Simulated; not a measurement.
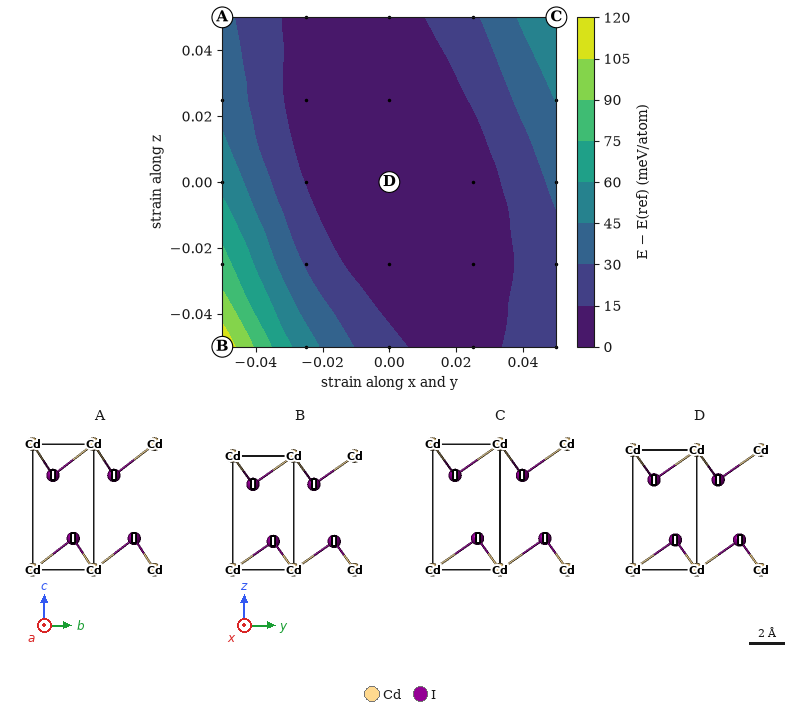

Solid CdI₂ (P-3m1): the cell is strained equally along x and y and separately along z, with the atoms kept at their fractional coordinates. x, y and z are the Cartesian axes of the input. The map is interpolated between the computed points (dots). The lettered frames are marked on it. A ball-and-stick model of the cell of the calculation, repeated 2 × 2 × 1 with one cell outlined, seen along the a axis.

Level of theory: DFT PBE+D3(BJ), scalar-relativistic, plane waves, PAW. Settings: plane-wave cutoff 420 eV; k-point mesh 9 × 9 × 4; occupations gaussian; smearing width 0.05 eV; no spin polarisation. Energies (free energies at the smearing named) are counted from the cell as listed in its source, which wasn't relaxed.

Describe the energy landscape.

Answer. In pairs of (strain along x and y; strain along z): the lowest computed point lies at (0.000, 0.000) (0.0 meV/atom), the highest at (−0.050, −0.050) (115.5 meV/atom). The valley is tilted: raising the in-plane strain is made harder by raising the strain along z. Over the ranges scanned the energy rises more along the first axis, the in-plane strain. The pressure runs from −3.3 GPa at (0.050, 0.050) to 8.1 GPa at (−0.050, −0.050). The frames lie at A (−0.050, 0.050): 33.7 meV/atom, B (−0.050, −0.050): 115.5 meV/atom, C (0.050, 0.050): 62.5 meV/atom, D (0.000, 0.000): 0.0 meV/atom.

Time and hardware: 24 of the runs behind this (PBE+D3(BJ) single point; inputs of 3 atoms) took 3.1 to 4.1 s of wall time each (median 3.5 s), on one thread (processor not recorded). The program was a development build.
